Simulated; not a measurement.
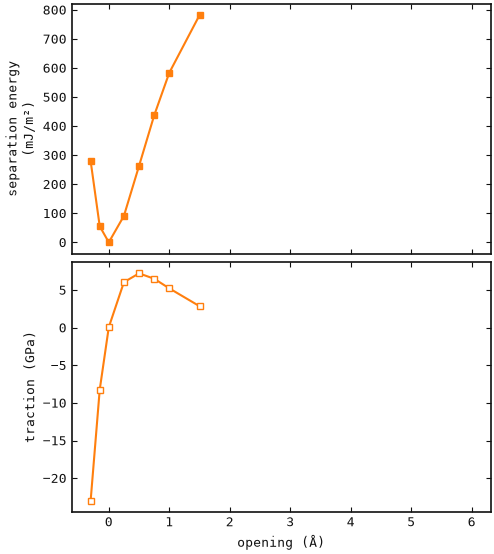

Plotted: separation energy and traction against opening for SrCd₂As₂, space group P-3m1 (No. 164).

Structure:
```xyz
10
Lattice="-4.5155 0.0000 0.0000 -2.2577 -3.9105 0.0000 0.0000 0.0000 14.9754" Properties=species:S:1:pos:R:3 pbc="T T T"
Sr   -6.7732   -3.9105   11.2316
Sr   -6.7732   -3.9105    3.7439
Cd   -2.2577   -1.3035    0.9927
Cd   -2.2577   -1.3035    8.4804
Cd   -4.5155   -2.6070   13.9827
Cd   -4.5155   -2.6070    6.4950
As   -4.5155   -2.6070    1.8739
As   -4.5155   -2.6070    9.3616
As   -2.2577   -1.3035   13.1015
As   -2.2577   -1.3035    5.6138
```

Method: rigid opening of a crystal across a plane by lengthening cell vector c along the normal, one cut a cell, unrelaxed, by plane-wave density functional theory with PAW datasets, free energies less that of the undisturbed cell; scalar-relativistic. Level: PBE, no spin polarisation.

wave cutoff 420 eV; k mesh 9×9×3; occupations Gaussian; smearing width 0.03 eV; k shift (0, 0, 0) (mesh steps); start relaxed; height of the cut 0 (fraction of cell vector c).

The points at opening 2.00 Å, 3.00 Å, 4.50 Å and 6.00 Å are left out of the plot. What values does the calculation give there?

```json
{"opening (Å)": "2.00", "separation energy (mJ/m²)": "883.4", "traction (GPa)": "1.37"}
{"opening (Å)": "3.00", "separation energy (mJ/m²)": "951.6", "traction (GPa)": "0.27"}
{"opening (Å)": "4.50", "separation energy (mJ/m²)": "967.4", "traction (GPa)": "0.03"}
{"opening (Å)": "6.00", "separation energy (mJ/m²)": "969.3", "traction (GPa)": "0.00"}
```

Keep in mind: narrow smearing for a metal; odd k mesh can miss points on the zone edge.

Time and hardware: 12 of the runs behind this (PBE single point; inputs of 10 atoms) took 40 to 66 s of wall time each (median 49 s), on 2 threads of Arm Neoverse N1. Launch command: `dft run input.yaml --threads 2 --pin off --max-ram 5120MiB --backend cpu --events-out ev --progress --plain --runs-dir out`. The hosts were shared with other jobs. The program was a development build.
